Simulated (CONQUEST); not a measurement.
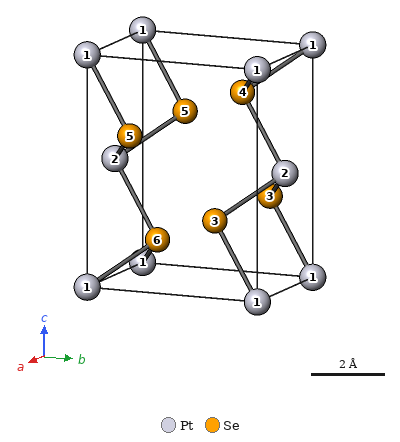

Fig. 1: The structure as given in the input (ball-and-stick view of the cell of the calculation, seen slightly off an axis; atoms are numbered from 1 in the order of the input). Near neighbours in the crystal (not all of them lie inside the picture): Pt has 6 Se at 2.54 Å; Se has 3 Pt at 2.54 Å.

Single-point calculation at one volume of an equation of state, with input and output: PtSe$_{2}$

- system: PtSe$_{2}$ (P-3m1, 6 atoms in the cell)
- method: Kohn-Sham DFT of a periodic cell, PBE, PseudoDojo NC PBE, no spin polarisation (CONQUEST 1.3)

The structure derives from an entry of the Crystallography Open Database. It belongs to a series of runs on one base structure; here: volume scaled by 1.06.

### Output
```
Simulation cell dimensions:     7.1754 a0 x     9.7534 a0 x    12.4281 a0

      Atomic coordinates (a0)
         Atom         X         Y         Z  Species
            1    0.0000    0.0000    0.0000        1
            2    3.5877    0.0000    6.2140        1
            3    0.0000    7.3151    4.1427        2
            4    3.5877    7.3151   10.3567        2
            5    0.0000    2.4384    8.2854        2
            6    3.5877    2.4384    2.0713        2

         Monkhorst-Pack mesh:   7 x   5 x   4 gamma-centred
        This calculation includes non-local pseudopotentials,
         with a maximum core radius of      7.29280361

    Job title: PtSe2
    Job to be run: static calculation

    Ground state search:
      Support functions represented with PAO basis
      1:1 PAO to SF mapping
      Non-spin-polarised electrons
      Solving for the K matrix using diagonalisation
      Using Fermi-Dirac smearing

    Integration grid size:     36 x   48 x   64

    Integration grid spacing:  0.199 a0 x 0.203 a0 x 0.194 a0

    Number of species:  2
    --------------------------------------------------------
    |   #  mass (au)  Charge (e)  SF Rad (a0)  NSF  Label  |
    --------------------------------------------------------
    |   1    195.080      18.000        7.518   10  Pt     |
    |   2     78.960      16.000        6.705    9  Se     |
    --------------------------------------------------------
          SCF tolerance:                 0.00000100
          SCF iterations:               100

    The functional used will be GGA PBE96

           radial cut-off to be used is taken to be max PAO cut-off radius for this species:    7.292804

           greatest ang. mom. for making density from PAOs:  2

           radial cut-off to be used is taken to be max PAO cut-off radius for this species:    6.366323

           greatest ang. mom. for making density from PAOs:  2
    Minimum blocs/proc is     1728. Maximum blocs/proc is     1728
    set_atom_dens: In set_atomic_density, electrons :     100.000000000000
 matrix_size & matrix_size_padH =           56          56

    Screened ion int: energy:    -572.223574717991 Ha

    new_SC_potl: Starting.  Tolerance:  0.10000E-05

    PulayMixSC: Starting Pulay mixing, A_up =  0.500 A_dn =  0.500
    PulayMixSC: Spin non-polarised calculation.
          Harris-Foulkes Energy            :      -745.985664692207024 Ha
          GroundState Energy (E-(1/2)TS)   :      -745.985665506233772 Ha
          Free Energy (E-TS)               :      -745.985666320260520 Ha
          DFT Total Energy                 :      -745.704788649582269 Ha
          Total number of electrons        :       100.000000000000938
    PulayMixSC: Pulay iteration     1 residual:              0.23675E-02
          Harris-Foulkes Energy            :      -745.970568479549001 Ha
          GroundState Energy (E-(1/2)TS)   :      -745.970891433641555 Ha
          Free Energy (E-TS)               :      -745.971214387733994 Ha
          DFT Total Energy                 :      -745.754660273243871 Ha
          Total number of electrons        :       100.000028879844493
    PulayMixSC: Pulay iteration     2 residual:              0.15039E-02
          Harris-Foulkes Energy            :      -745.908038339670270 Ha
          GroundState Energy (E-(1/2)TS)   :      -745.908232779938089 Ha
          Free Energy (E-TS)               :      -745.908427220205795 Ha
          DFT Total Energy                 :      -745.902596879311773 Ha
          Total number of electrons        :       100.000037379028583
    PulayMixSC: Pulay iteration     3 residual:              0.47669E-03
          Harris-Foulkes Energy            :      -745.906013929336723 Ha
          GroundState Energy (E-(1/2)TS)   :      -745.906262388072946 Ha
          Free Energy (E-TS)               :      -745.906510846809283 Ha
          DFT Total Energy                 :      -745.905800477295770 Ha
          Total number of electrons        :       100.000053999150168
    PulayMixSC: Pulay iteration     4 residual:              0.63508E-04
          Harris-Foulkes Energy            :      -745.905937803200004 Ha
          GroundState Energy (E-(1/2)TS)   :      -745.906190632195376 Ha
          Free Energy (E-TS)               :      -745.906443461190747 Ha
          DFT Total Energy                 :      -745.905922924699212 Ha
          Total number of electrons        :       100.000054866189828
    PulayMixSC: Pulay iteration     5 residual:              0.18954E-04
          Harris-Foulkes Energy            :      -745.905929636203837 Ha
          GroundState Energy (E-(1/2)TS)   :      -745.906182651682343 Ha
          Free Energy (E-TS)               :      -745.906435667160963 Ha
          DFT Total Energy                 :      -745.905928907642647 Ha
          Total number of electrons        :       100.000055839250933
    PulayMixSC: Pulay iteration     6 residual:              0.33092E-05
          Harris-Foulkes Energy            :      -745.905928073771406 Ha
          GroundState Energy (E-(1/2)TS)   :      -745.906181611120019 Ha
          Free Energy (E-TS)               :      -745.906435148468631 Ha
          DFT Total Energy                 :      -745.905927933492649 Ha
          Total number of electrons        :       100.000056142347248
    PulayMixSC: Pulay iteration     7 residual:              0.13708E-05
          Harris-Foulkes Energy            :      -745.905928776997143 Ha
          GroundState Energy (E-(1/2)TS)   :      -745.906182147715640 Ha
          Free Energy (E-TS)               :      -745.906435518434023 Ha
          DFT Total Energy                 :      -745.905928776971564 Ha
          Total number of electrons        :       100.000054679634275
    PulayMixSC: Pulay iteration     8 residual:              0.34335E-07
    PulayMixSC: Reached SCF tolerance of  0.34335E-07 after      8 iterations
      | Number of electrons      =       100.000055
      |* band energy as 2Tr[K.H] =      -132.630648366683715 Ha
      |  screened ion-ion energy =      -572.223574717990800 Ha
      |  Ha correction           =         1.175051695298209 Ha
      |  XC correction           =       -42.226756387832907 Ha
      | GS Energy as E-(1/2)TS   =      -745.906182147715640 Ha
      | Free Energy as E-TS      =      -745.906435518434023 Ha
      |* Harris-Foulkes energy   =      -745.905928776997143 Ha
      |* DFT total energy        =      -745.905928776971564 Ha
      |  estimated accuracy      =        -0.000000000025580 Ha

    force: Forces on atoms (Ha/a0)
    force:  Atom   X              Y              Z
    force:     1  -0.0000000000  -0.0000000000  -0.0000000000
    force:     2   0.0000000000   0.0000000000   0.0000000000
    force:     3  -0.0000000000  -0.0375515670  -0.0003290707
    force:     4   0.0000000000  -0.0375515670  -0.0003290707
    force:     5  -0.0000000000   0.0375515670   0.0003290707
    force:     6   0.0000000000   0.0375515670   0.0003290707

    force: Maximum force :        0.03755157(Ha/a0) on atom         6 in y direction
    force: Force Residual:        0.03066190 Ha/a0
    force: Total stress:        -13.76379568     0.00000000     0.00000000 GPa
                             0.00000000   -12.09267084     0.05091709
                             0.00000000     0.05091709   -14.37980223
    force: Average pressure:     13.41208958 GPa

    force: Finished force
    get_E_and_F: Change in energy during last step of electronic optimisation: -0.70323E-06

    BIBLIOGRAPHY: Please consider citing the following references in the conquest.bib file

    CONQUEST:         Bowler2002pt, Miyazaki2004, Nakata2020
    Basis:            Bowler2019
    DM:               Bowler:2006xr
    Pseudopotentials: Hamann2013, Bowler2019
    XC functional:    Perdew1996
```

### File coords.dat
```
    7.1753621896     0.0000000000     0.0000000000
    0.0000000000     9.7534058549     0.0000000000
    0.0000000000     0.0000000000    12.4280918743
6
  0.0000000000   0.0000000000   0.0000000000 1 T T T
  0.5000000000   0.0000000000   0.5000000000 1 T T T
  0.0000000000   0.7500000000   0.3333333330 2 T T T
  0.5000000000   0.7500000000   0.8333333330 2 T T T
  0.0000000000   0.2500000000   0.6666666670 2 T T T
  0.5000000000   0.2500000000   0.1666666670 2 T T T
```

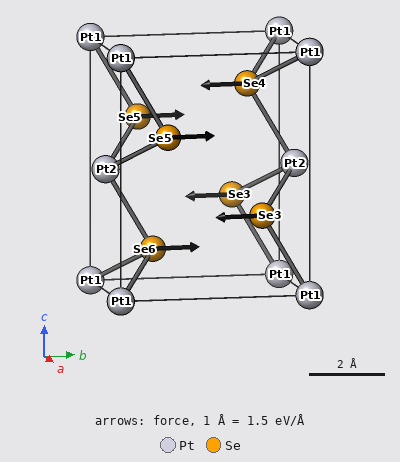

Fig. 2: Forces on the atoms as black arrows (ball-and-stick view of the cell of the calculation, seen slightly off an axis; atoms are numbered from 1 in the order of the input). The largest act on all 4 Se atoms (1.93 eV/Å). The geometry is not a stationary point of this energy.

The run was set up as follows.

### The input
```
IO.Title PtSe2
IO.Coordinates coords.dat
IO.FractionalAtomicCoords T
IO.Iprint 2
IO.Iprint_init 1
General.NumberOfSpecies 2
General.PseudopotentialType hamann
AtomMove.TypeOfRun static
AtomMove.FullStress T
Grid.PointsAlongX 36
Grid.PointsAlongY 48
Grid.PointsAlongZ 64
DM.SolutionMethod diagon
Diag.MPMesh T
Diag.GammaCentred T
Diag.MPMeshX 7
Diag.MPMeshY 5
Diag.MPMeshZ 4
Diag.kT 0.00183747
minE.SCTolerance 1e-6
SC.MaxIters 100
IO.AtomChargeOutput T
%block ChemicalSpeciesLabel
1 195.080 Pt
2 78.960 Se
%endblock
```

Run as:
```bash
Conquest
```

### Results in brief

```tsv
quantity	value
outcome	converged
space group (tolerance 0.01 Å)	P-3m1 (164)
electrons treated	100
free energy	−20297.1481 eV
Fermi energy	−3.811 eV
gap on the k-point mesh	none (metallic)
pressure	13.41 GPa
largest force (length of the vector)	1.931 eV/Å
hardware	1 thread of AMD EPYC (Zen 5), 16 GiB of memory available, shared host
wall time	19 s
peak memory	0.44 GiB
```

### Notes

Points of doubt noted for this run: small atomic basis. Spin–orbit coupling is left out, which matters for Pt. The cell is under a pressure of 13.4 GPa at this level, so it is not at its volume of zero pressure.
